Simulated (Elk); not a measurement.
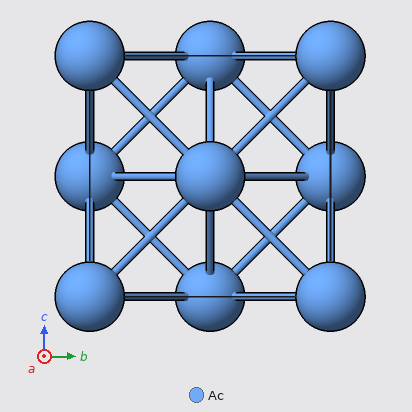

Crystal structure, ball-and-stick style, seen along the a axis. The wireframe shows the conventional unit cell.

Cell parameters: a = 5.311 Å, b = 5.311 Å, c = 5.311 Å, α = 90.00°, β = 90.00°, γ = 90.00°.

Treated as bonds: Ac–Ac up to 4.21 Å (cut-off distances).

The composition is Ac.

To which lattice type does it belong?

Face-centred cubic.

How do the bonded atoms link up through the crystal?

The bonds build a three-dimensional framework.

The structure was taken from a structure as deposited in the Crystallography Open Database. Earlier steps of the study may have refined or changed the cell and positions. Elk was used for an electronic-structure calculation on it.

A run of the Elk calculation behind this took 65 s of wall time on one thread of Arm Neoverse N1. Command: `OMP_NUM_THREADS=1 elk`. The host was shared with other jobs.
